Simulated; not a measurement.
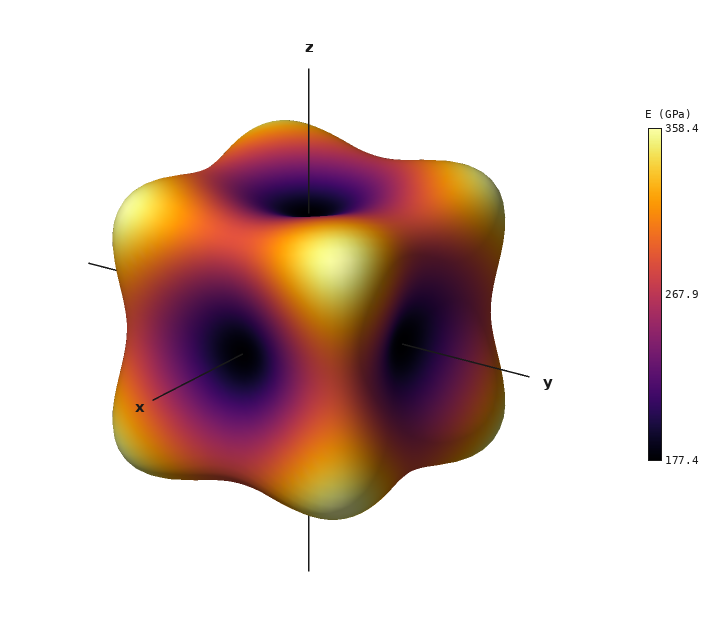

Calculation: all-electron LAPW DFT, no spin polarisation; elastic constants in Voigt order on the axes of the given cell. Level: LDA.

```
         setting                                   value
          k mesh                                   7×7×7
     occupations                             Fermi–Dirac
  smearing width                                 0.05 eV
      potentials  all electron LAPW, scalar relativistic
     wave cutoff                                450.1 eV
  density cutoff                                 1801 eV
program settings               basis error eV/atom 0.001
```

The given structure:
```
CELL_PARAMETERS angstrom
0.00000 2.25350 2.25350
2.25350 0.00000 2.25350
2.25350 2.25350 0.00000
ATOMIC_POSITIONS crystal
Ga 0.00000 0.00000 0.00000
N 0.25000 0.25000 0.25000
```

**Figure.** Young's modulus as a surface whose radius and colour give its value in each direction for GaN, space group F-43m (No. 216).

Over all directions E runs from 177 to 358 GPa, a ratio of 2.0. E is 177 GPa along x, y and z alike, and 358 GPa along the body diagonal x + y + z. The Hill averages are K = 174 GPa and G = 110 GPa; K/G = 1.58.

Caveats: cell stressed by over 3 GPa.

The LDA elastic-constant run behind this (2 atoms in its input) took 2.1 min on one thread of Arm Neoverse V1, with a peak memory of 0.35 GiB. The command was `dft run input.yaml --threads 1 --pin off --max-ram 3072MiB --backend cpu --events-out ev --progress --plain --runs-dir out`. The host was shared, so the time is rough. The program was a development build.
